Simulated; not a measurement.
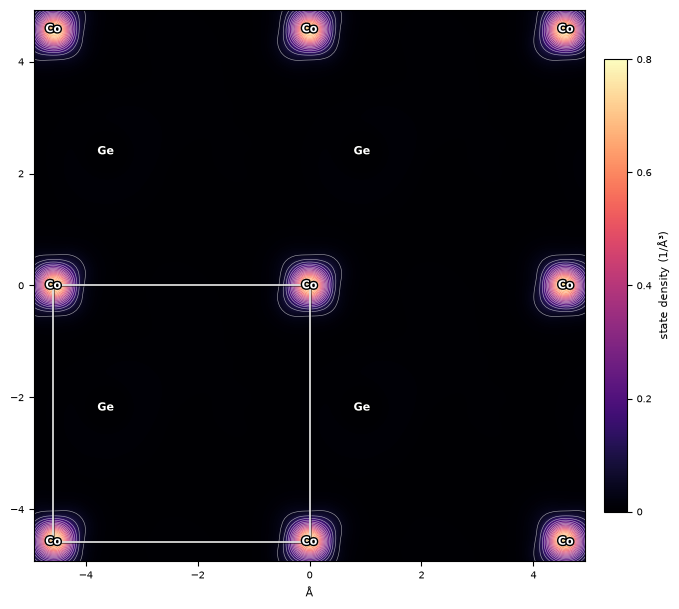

Figure. CoGe. Density of the Kohn–Sham states from 0.0 to +1.2 eV about the Fermi level (the empty states just over the Fermi level), scaled to one electron a cell: a map on the (100) plane of the conventional cell.

Space group P2_13; the calculation finds a residual pressure of about 7 GPa at this fixed cell; computed without spin polarisation. The cell comes from a database of computed structures, not from a measurement.

Level of theory: DFT PBE, scalar-relativistic, plane waves, PAW.

In a PAW calculation such maps are meaningful between the atoms, not at the nuclei.

Q: Describe these states.

A: Löwdin projections on the PAW files' atomic orbitals give Co 3d (70 %), Ge 4p (20 %) and Ge 4s (10 %). In space (atomic cells sized by Bader volumes) the density divides as Co about 80 % and Ge about 20 %. It nearly vanishes midway along the shortest Co–Co contact. Little of the density lies between the atoms' surroundings.

Cost of the run: 59 s on 2 threads of Arm Neoverse N1, on a shared host, peak memory 0.57 GiB.
